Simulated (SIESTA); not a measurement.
**A series of single points on GaP**

System: GaP (P6₃mc, 4 atoms in the cell).
Method: Kohn-Sham DFT of a periodic cell, LDA, PseudoDojo 0.4 standard, converted to PSML, no spin polarisation (SIESTA 5.4.2).

The 7 runs differ only in the geometry, by an even scaling of the cell at fixed fractional positions. The structure derives from a Materials Project entry.

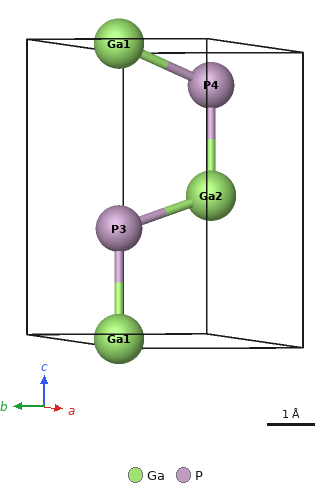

Figure 1. The structure of run 4 (ball-and-stick view of the cell of the calculation, seen at an oblique angle; atoms are numbered from 1 in the order of the input). An atom can appear more than once, as a periodic image.

**Input of run 4**
```
SystemName                      GaP
SystemLabel                     GaP
NumberOfSpecies                 2
NumberOfAtoms                   4
%block ChemicalSpeciesLabel
  1  31 Ga
  2  15 P
%endblock ChemicalSpeciesLabel

LatticeConstant                 1.0 Ang
%block LatticeVectors
     3.8417188846     0.0000000000     0.0000000000
    -1.9208594423     3.3270261483     0.0000000000
     0.0000000000     0.0000000000     6.3329327300
%endblock LatticeVectors
AtomicCoordinatesFormat         Fractional
%block AtomicCoordinatesAndAtomicSpecies
     0.3333333333     0.6666666667     0.0000544900  1  Ga
     0.6666666667     0.3333333333     0.5000544900  1  Ga
     0.3333333333     0.6666666667     0.3739455100  2  P
     0.6666666667     0.3333333333     0.8739455100  2  P
%endblock AtomicCoordinatesAndAtomicSpecies

%block kgrid.MonkhorstPack
    8   0   0  0.0
    0   8   0  0.0
    0   0   4  0.0
%endblock kgrid.MonkhorstPack
XC.Functional                   LDA
XC.Authors                      PW92
PAO.BasisSize                   DZP
PAO.EnergyShift                 0.003 Ry
Mesh.Cutoff                     800 Ry
OccupationFunction              FD
ElectronicTemperature           0.05 eV
MaxSCFIterations                120
SCF.MustConverge                false
SCF.Mixer.Method                Pulay
SCF.Mixer.Weight                0.25
SCF.Mixer.History               8
SCF.DM.Tolerance                5.0e-05
SCF.H.Tolerance                 1.0e-03 eV
WriteForces                     true
Charge.Mulliken                 end
%block PAO.Basis
  Ga 4
  n=4 0 2
    6.549 0.000
  n=4 1 2
    9.260 0.000
  n=3 2 2
    3.582 0.000
  n=4 2 1
    9.260
%endblock PAO.Basis
```

Command:
```bash
siesta GaP.fdf > GaP.out 2>&1
```

Lattice vectors (Å) and fractional positions of run 4:
```
   3.841719    0.000000    0.000000
  -1.920859    3.327026    0.000000
   0.000000    0.000000    6.332933
Ga  0.333333  0.666667  0.000054
Ga  0.666667  0.333333  0.500054
P   0.333333  0.666667  0.373946
P   0.666667  0.333333  0.873946
```

Run 2 differs from it as follows:
```diff
-     3.8417188846     0.0000000000     0.0000000000
-    -1.9208594423     3.3270261483     0.0000000000
-     0.0000000000     0.0000000000     6.3329327300
+     3.7897973998     0.0000000000     0.0000000000
+    -1.8948986999     3.2820608234     0.0000000000
+     0.0000000000     0.0000000000     6.2473420659
```

**Results, with one run withheld**

```csv
run,volume per atom (Å³),"free energy per atom, from the lowest run given (meV)",pressure (GPa),gap on the mesh (eV)
1,19.022,6.79,3.41,1.28
2,19.427,?,?,?
3,19.831,0.00,−0.56,1.25
4,20.236,3.58,−2.24,1.20
5,20.641,11.18,−3.74,1.15
6,21.046,22.39,−5.10,1.10
7,21.450,36.84,−6.31,1.05
```

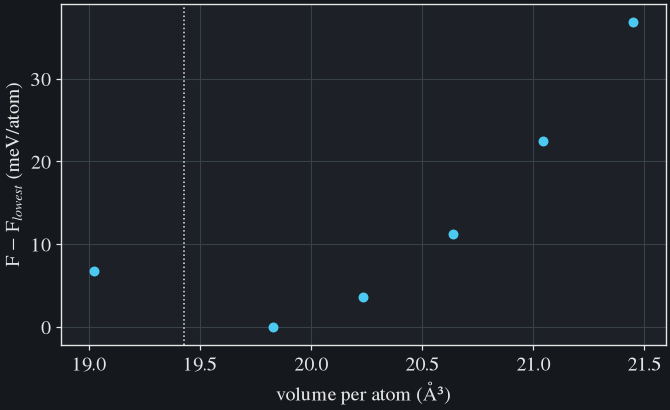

Figure 2. Free energy per atom of the runs given; the dotted line marks run 2.

What should run 2 give?

A cubic polynomial in V^(−2/3) (the Birch–Murnaghan form), fitted to the 6 runs given, misses them by at most 0.01 meV per atom. With x = V^(−2/3) − 0.13418 Å⁻², it reads F = 5.251 − 3779.3 x + 6.5182e+05 x² + 4.7718e+05 x³ (meV per atom). At run 2 it gives 0.91 meV per atom, and the run itself gives 0.89. The slope of the fit gives a pressure −dF/dV of 1.31 GPa there, and the run prints 1.31 GPa. The fit has its minimum at 19.705 Å³ per atom, where V d²F/dV² gives 89.1 GPa. Cell shape and fractional positions are held, so this is the stiffness under even scaling; the relaxed bulk modulus wasn't computed. The gap on the mesh lies between 1.05 eV (run 7) and 1.31 eV (run 2); run 2 has 1.31 eV. These are gaps of this functional on this mesh, which can miss the band edges; they aren't the measured gap.

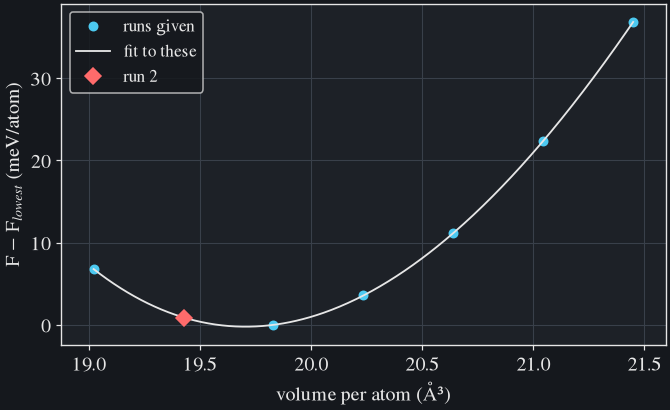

Figure 3. The fit and the withheld run.

**Some lines of the output (run 2)**
```
[...]
reinit: System Name: GaP
reinit: System Label: GaP
outcell: Cell volume (Ang**3)        :     77.7066
stepf: Fermi-Dirac step function
siesta: Etot    =     -4534.471282
siesta: FreeEng =     -4534.471282
        iscf     Eharris(eV)        E_KS(eV)     FreeEng(eV)     dDmax    Ef(eV) dHmax(eV)
siesta: E_KS(eV) =            -4535.1668
siesta: E_KS - E_eggbox =     -4535.1668
siesta: Etot    =     -4535.166769
siesta: FreeEng =     -4535.166769
siesta:         Fermi =      -4.763947
siesta: Cell volume =         77.706600 Ang**3
    Orbital volume contribution        =           5.082596 eV
```

Notes: Points of doubt noted for this run: mulliken charges of long orbitals. With a small basis of atomic orbitals these values can differ much from converged plane-wave results.

Run times: 7 timed runs behind this (LDA single point; inputs of 4 atoms) took 2.2 to 2.5 min of wall time each (median 2.3 min), on one thread of Arm Neoverse V1. Launch command of the longest: `siesta < GaP.fdf > GaP.out 2>&1`. The hosts were shared with other jobs, which can slow a run.
